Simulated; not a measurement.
Consider H7ClO3.

The calculation's input:

```
crystal:
  lattice:
    - [6.136615, 0.0, 0.0]
    - [-2.260843, 6.246483, 0.0]
    - [-2.395523, -2.733157, 5.654636]
  atoms:
    - { symbol: H, position: [0.395603, 0.03419, 0.230158] }
    - { symbol: H, position: [0.574954, 0.272218, 0.465314] }
    - { symbol: H, position: [0.914899, 0.204683, 0.082153] }
    - { symbol: H, position: [0.177315, 0.452716, 0.088549] }
    - { symbol: H, position: [0.063165, 0.458491, 0.313928] }
    - { symbol: H, position: [0.746576, 0.669625, 0.788252] }
    - { symbol: H, position: [0.451273, 0.534573, 0.567274] }
    - { symbol: H, position: [0.227181, 0.781713, 0.656215] }
    - { symbol: H, position: [0.939528, 0.56681, 0.54477] }
    - { symbol: H, position: [0.736972, 0.838401, 0.573014] }
    - { symbol: H, position: [0.000801, 0.021207, 0.576789] }
    - { symbol: H, position: [0.708554, 0.059274, 0.461679] }
    - { symbol: H, position: [0.405625, 0.447733, 0.979713] }
    - { symbol: H, position: [0.23133, 0.562544, 0.869899] }
    - { symbol: Cl, position: [0.424567, 0.135299, 0.794658] }
    - { symbol: Cl, position: [0.978662, 0.831997, 0.116921] }
    - { symbol: O, position: [0.585582, 0.152491, 0.35073] }
    - { symbol: O, position: [0.078158, 0.358061, 0.184485] }
    - { symbol: O, position: [0.637881, 0.597748, 0.606375] }
    - { symbol: O, position: [0.123132, 0.601884, 0.590658] }
    - { symbol: O, position: [0.833003, 0.000396, 0.578983] }
    - { symbol: O, position: [0.322191, 0.547827, 0.016351] }
kpoints:
  mp_grid: { grid: [5, 4, 4] }
scf:
  occupations: { method: fermi_dirac, width: 0.02 }
hamiltonian:
  xc: r2scan
  pseudopotentials: { kind: paw }
output:
  forces: true
  stress: true
  populations: true
  efg:
    quadrupole_moments_barn: { H: 0.00285783, Cl: -0.08112, O: -0.02558 }
    contact_densities: true
  write_density: true
  write_potential: true
  elf: true
  volumetric_format: npy
```

Launched as:

```sh
dft run input.yaml --threads 1 --pin off --max-ram 2560MiB --backend cpu --events-out ev --progress --plain --runs-dir out
```

Below, planes, directions and counts refer to the conventional cell (a = 6.14 Å, b = 6.64 Å, c = 6.72 Å, α = 105.13°, β = 110.88°, γ = 109.90°).

Space group P1; a cell that goes back to a database of computed crystals (as listed there, or changed since), not necessarily the ambient phase; not relaxed (largest force 0.6 eV/Å); computed pressure about −2 GPa in this cell.

Computed with an electronic-structure code, DFT, r2SCAN, plane-wave PAW, default files, scalar-relativistic.

Predict the valence pseudo-density and electron localisation function between the atoms.

O–H (0.98 Å): the density is about 3.8 e/Å³ at the midpoint; the ELF climbs to about 1 towards the hydrogen, as it does in any bond to H (an ordinary covalent bond to hydrogen).
Cl–H (1.88 Å): ρ is about 0.77 e/Å³ halfway; the ELF peaks at about 0.85 between the atoms.
O–H (1.02 Å): ρ is about 3.6 e/Å³ halfway; the ELF climbs to about 0.95 towards the hydrogen; a covalent bond by its length.

Does the calculation give a band gap?

It is gapped, with a Kohn–Sham gap of 4.8 eV on the k-point mesh (the band edges may lie off the mesh, which would make the gap smaller).

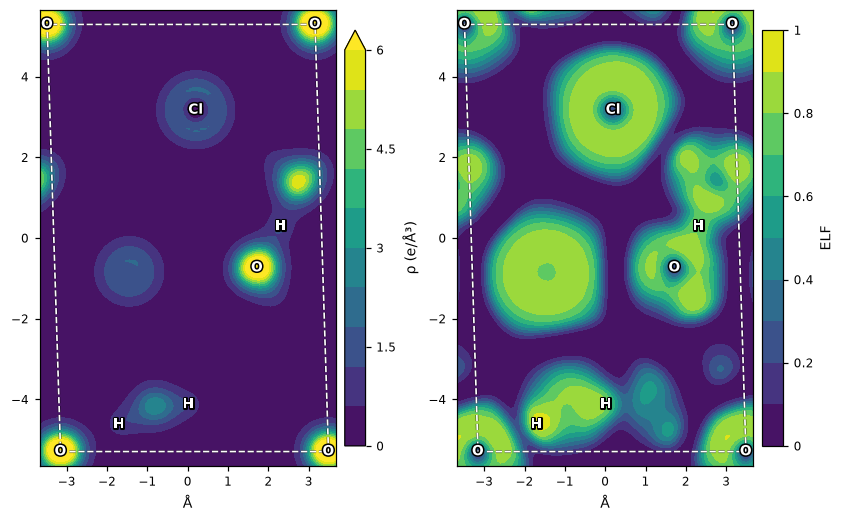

Computed valence pseudo-density and electron localisation function on the (101) plane of the conventional cell, in this order. Atoms just off the plane (H, 0.4 Å away, Cl, 0.5 Å away and O, 0.3 Å away) can leave unmarked features too.

Time and hardware: the run behind this (22 atoms in its input) took 2.3 min (wall time) on one thread of Arm Neoverse V2. The host was shared with other jobs. The program was a development build.
